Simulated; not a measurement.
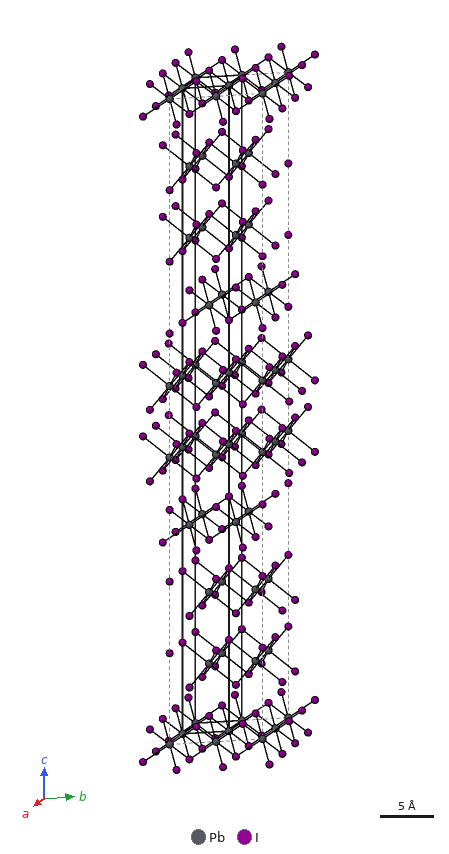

The figure gives a ball-and-stick picture of the atoms, viewed from a general direction. The structure is repeated 2×2×1 times; solid lines mark one conventional unit cell. Some atoms of the next cells are drawn as well.

PbI₂, space group R-3m (No. 166), a = 4.56 Å, b = 4.56 Å, c = 63.00 Å, α = 90.00°, β = 90.00°, γ = 120.00°.

Electronic-structure method: DFT PBE+D3(BJ), scalar-relativistic, plane waves, PAW. Parameters: plane waves to 420 eV, k-points about 0.17 Å⁻¹ apart, Gaussian smearing of 0.02 eV, no spin polarisation.

Is it conducting or gapped at this level?

A semiconductor at this level, with a gap of 2.20 eV on the k-mesh (the true edges may lie between mesh points, so the gap can be somewhat smaller).

Its origin is a structure listed in the Materials Project. A relaxation with the program, DFT PBE+D3(BJ), scalar-relativistic, plane waves, PAW gave the geometry drawn.

The PBE+D3(BJ) cell relaxation behind this (9 atoms in its input) took 20 min of wall time on one thread (processor not recorded). Launch command: `dft run input.yaml --threads 1 --pin off --max-ram 3072MiB --backend cpu --events-out ev --progress --plain --runs-dir out`. The program was a development build.
